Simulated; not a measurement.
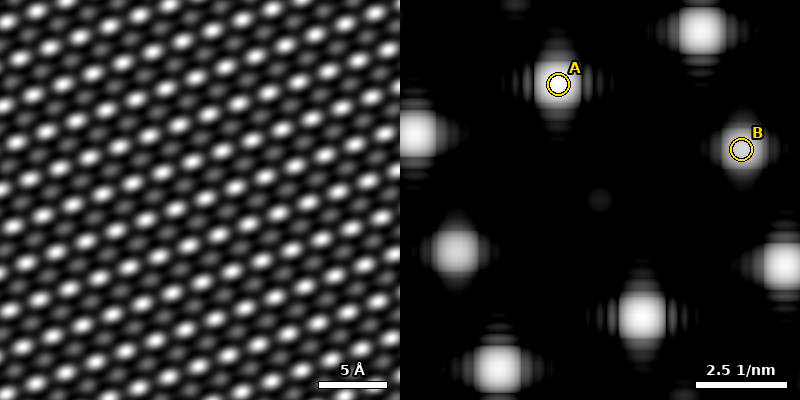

HRTEM-like image of a crystal. Simulated in the weak-phase-object approximation with neutral-atom potentials: 80 kV, Cs = −15 µm, defocus +95 Å (negative is underfocus), defocus spread 8 Å, aperture 0.83 1/Å.

The right panel is the modulus of the image's Fourier transform on a logarithmic scale.

Question: Which lattice spacings do the marked spots stand for, and what angle do A and B enclose?

Answer: A: 2.9 Å, B: 2.4 Å; A and B enclose about 90°.

The crystal is TaF3 (Pm-3m, No. 221) along [211]; the spots are (0 -1 1) and (-1 1 1). Atomic positions: the end point of a relaxation with DFT, PAW plane waves, pbe.

Timing: the run behind this (4 atoms in its input) needed 32 s on 2 threads (processor not recorded). The program was a development build.
